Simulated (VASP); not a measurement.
**BaZn$_{2}$P$_{2}$: 6 runs along one coordinate**

System: BaZn$_{2}$P$_{2}$ (I4/mmm, 5 atoms in the cell).
Method: Kohn-Sham DFT of a periodic cell, PBE, VASP PAW PBE potentials, recommended, no spin polarisation (VASP 6.6.1).

The 6 runs differ only in the geometry, by an even scaling of the cell at fixed fractional positions. The structure derives from an entry of the Crystallography Open Database.

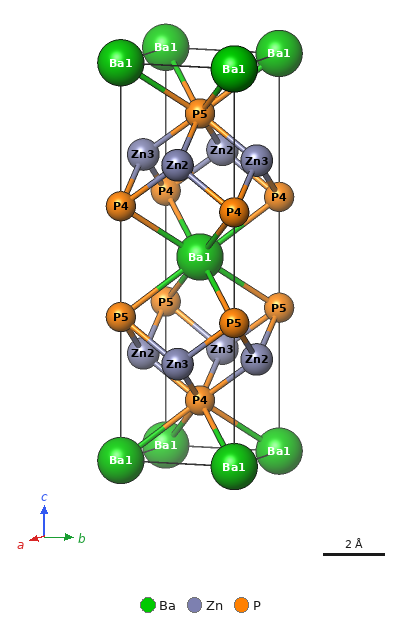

Figure 1. The structure of run 4 (ball-and-stick view of the cell 2 times as large as that of the calculation, set on its symmetry axes, seen slightly off an axis; atoms are numbered from 1 in the order of the input).

**INCAR of run 4**
```
SYSTEM = BaZn2P2
ALGO = Normal
EDIFF = 1E-7
ENCUT = 520
GGA = PE
ISIF = 2
ISMEAR = -1
LASPH = .TRUE.
LCHARG = .FALSE.
LREAL = .FALSE.
LWAVE = .FALSE.
NBANDS = 30
NELM = 60
PREC = Accurate
SIGMA = 0.05
```

**KPOINTS of run 4**
```
k-points
0
G
  9 9 9
  0 0 0
```

**POSCAR of run 4**
```
BaZn2P2
1.0
   -2.0095000000      2.0095000000      6.6140000000
    2.0095000000     -2.0095000000      6.6140000000
    2.0095000000      2.0095000000     -6.6140000000
Ba Zn P
1 2 2
Direct
    0.0000000000      0.0000000000      0.0000000000
    0.2500000000      0.7500000000      0.5000000000
    0.7500000000      0.2500000000      0.5000000000
    0.6393000000      0.6393000000      0.0000000000
    0.3607000000      0.3607000000      0.0000000000
```

Command:
```bash
cat potpaw_PBE.64/Ba_sv/POTCAR potpaw_PBE.64/Zn/POTCAR potpaw_PBE.64/P/POTCAR > POTCAR
mpirun -np 1 vasp_std > vasp.out
```

Run 3 has the same physical settings and fractional positions; its lattice vectors (Å) are:
```
  -1.996013    1.996013    6.569609
   1.996013   -1.996013    6.569609
   1.996013    1.996013   -6.569609
```

**Results, with one run withheld**

```tsv
run	volume per atom (Å³)	free energy per atom, from the lowest run given (meV)	pressure (GPa)
1	20.084	26.38	5.67
2	20.512	13.56	3.92
3	20.939	?	?
4	21.366	0.80	0.93
5	21.794	0.00	−0.34
6	22.221	2.42	−1.49
```

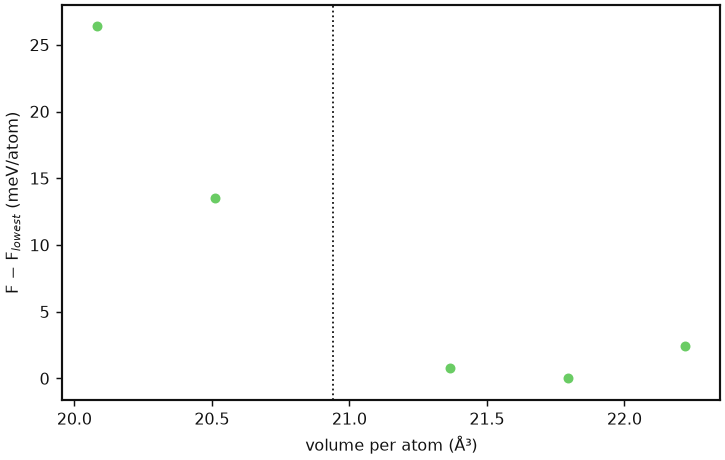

Figure 2. Free energy per atom of the runs given; the dotted line marks run 3.

What should run 3 give?

A cubic polynomial in V^(−2/3) (the Birch–Murnaghan form), fitted to the 5 runs given, misses them by under 0.01 meV per atom. With x = V^(−2/3) − 0.13067 Å⁻², it reads F = 2.3429 + 2397.2 x + 5.8492e+05 x² + 6.7627e+05 x³ (meV per atom). At run 3 it gives 5.19 meV per atom, and the run itself gives 5.19. The slope of the fit gives a pressure −dF/dV of 2.37 GPa there, and the run prints 2.35 GPa. The fit has its minimum at 21.681 Å³ per atom, where V d²F/dV² gives 63.1 GPa. Cell shape and fractional positions are held, so this is the stiffness under even scaling; the relaxed bulk modulus wasn't computed.

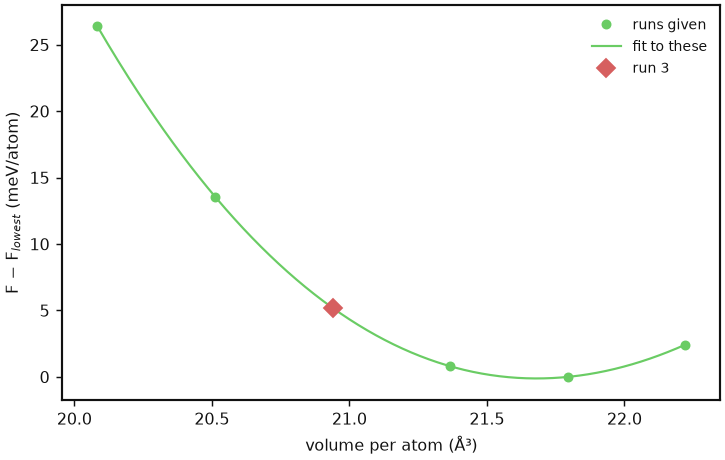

Figure 3. The fit and the withheld run.

**OSZICAR and lines of OUTCAR (run 3)**
```
N       E                     dE             d eps       ncg     rms          rms(c)
DAV:   1     0.310678615413E+03    0.31068E+03   -0.20134E+04  4500   0.165E+03
DAV:   2     0.113273904219E+02   -0.29935E+03   -0.28660E+03  4558   0.360E+02
DAV:   3    -0.186165699459E+02   -0.29944E+02   -0.29464E+02  5304   0.118E+02
DAV:   4    -0.196399061918E+02   -0.10233E+01   -0.10195E+01  6178   0.187E+01
DAV:   5    -0.196610374621E+02   -0.21131E-01   -0.21123E-01  5814   0.259E+00    0.861E+00
DAV:   6    -0.181442217450E+02    0.15168E+01   -0.58215E+00  5924   0.502E+01    0.720E+00
DAV:   7    -0.181498707443E+02   -0.56490E-02   -0.18888E+00  5220   0.104E+01    0.377E+00
DAV:   8    -0.181456236473E+02    0.42471E-02   -0.65514E-02  6354   0.201E+00    0.117E+00
DAV:   9    -0.181454927002E+02    0.13095E-03   -0.83502E-03  5440   0.139E+00    0.148E-01
DAV:  10    -0.181457749164E+02   -0.28222E-03   -0.10163E-03  5458   0.226E-01    0.105E-01
DAV:  11    -0.181459815643E+02   -0.20665E-03   -0.28805E-04  5478   0.110E-01    0.231E-02
DAV:  12    -0.181459963471E+02   -0.14783E-04   -0.34271E-05  5706   0.616E-02    0.830E-03
DAV:  13    -0.181459968918E+02   -0.54471E-06   -0.35919E-06  5952   0.999E-03    0.354E-03
DAV:  14    -0.181459967035E+02    0.18831E-06   -0.93756E-07  5244   0.610E-03    0.123E-03
DAV:  15    -0.181459967093E+02   -0.57571E-08   -0.14242E-07  4024   0.442E-03
   1 F= -.18145997E+02 E0= -.18145191E+02  d E =-.161163E-02
[... from OUTCAR:]
  free energy    TOTEN  =       -18.14599671 eV
  energy without entropy =      -18.14438507  energy(sigma->0) =      -18.14519089
 E-fermi :   4.3516     XC(G=0): -10.1323     alpha+bet :-10.4574
  free  energy   TOTEN  =       -18.1459967093 eV
  energy  without entropy=      -18.1443850744  energy(sigma->0) =      -18.14519089
```

Wall-clock times with 5 atoms in the input: PBE single point, 7.4 min; PBE equation of state (5 runs), 7.3 to 7.6 min each. They ran on one MPI rank of Intel Xeon Platinum 8559C (Emerald Rapids). This isn't a like-for-like benchmark. The hosts were shared with other jobs.
